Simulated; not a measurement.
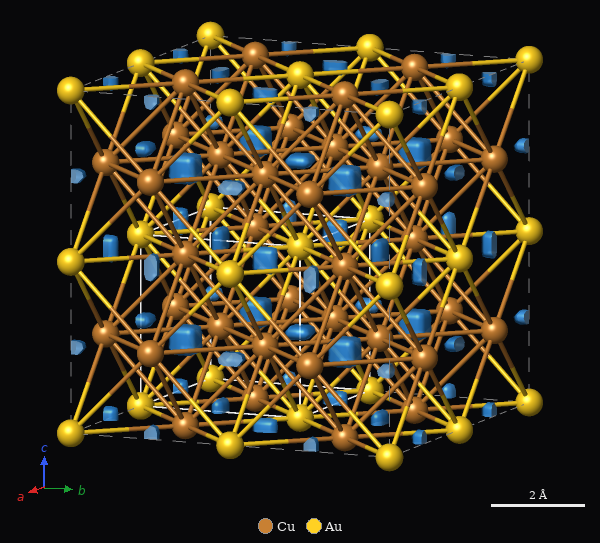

The blue surface encloses the points that the centre of a probe sphere of radius 0.30 Å can occupy in Cu3Au in space group Pm-3m, computed on a grid of about 0.16 Å (2×2×2 cells shown, view slightly off an axis; pale faces close the region where the box cuts it).

Atoms are hard spheres with metallic radii: Cu 1.28 Å, Au 1.44 Å.

Source of the atomic positions: a calculation's input that goes back to an entry of the Crystallography Open Database (an earlier step may have relaxed or displaced it).

```cif
data_structure
_symmetry_space_group_name_H-M 'Pm-3m'
_symmetry_Int_Tables_number 221
_cell_length_a 3.7803
_cell_length_b 3.7803
_cell_length_c 3.7803
_cell_angle_alpha 90.000
_cell_angle_beta 90.000
_cell_angle_gamma 90.000
_cell_volume 54.02
loop_
_atom_site_label
_atom_site_type_symbol
_atom_site_symmetry_multiplicity
_atom_site_Wyckoff_symbol
_atom_site_fract_x
_atom_site_fract_y
_atom_site_fract_z
_atom_site_occupancy
Cu1 Cu 3 c 0.00000 0.50000 0.50000 1
Au1 Au 1 a 0.00000 0.00000 0.00000 1
```

### Describe the connectivity of the accessible space.

They are isolated pockets that do not connect across cells.

### What share of the cell can the probe's centre reach?

About 1.4 % of the volume (0.75 Å³ of 54.0 Å³).

### Give the largest included and the largest free sphere.

The largest sphere that fits anywhere has a diameter of 1.22 Å; the largest that can travel through the crystal, about 0.4 Å.

### How does the connectivity change as the probe shrinks?

Below a radius of about 0.21 Å the space forms a three-dimensional network. These are grid estimates, good to about 0.05 Å.

Time and hardware: a run of the PBE single point behind this (4 atoms in its input) took 62 s on one thread of Arm Neoverse V1. Command: `dft run input.yaml --threads 1 --pin off --max-ram 2560MiB --backend cpu --events-out ev --progress --plain --runs-dir out`. The host was shared, so the time is rough. The program was a development build.
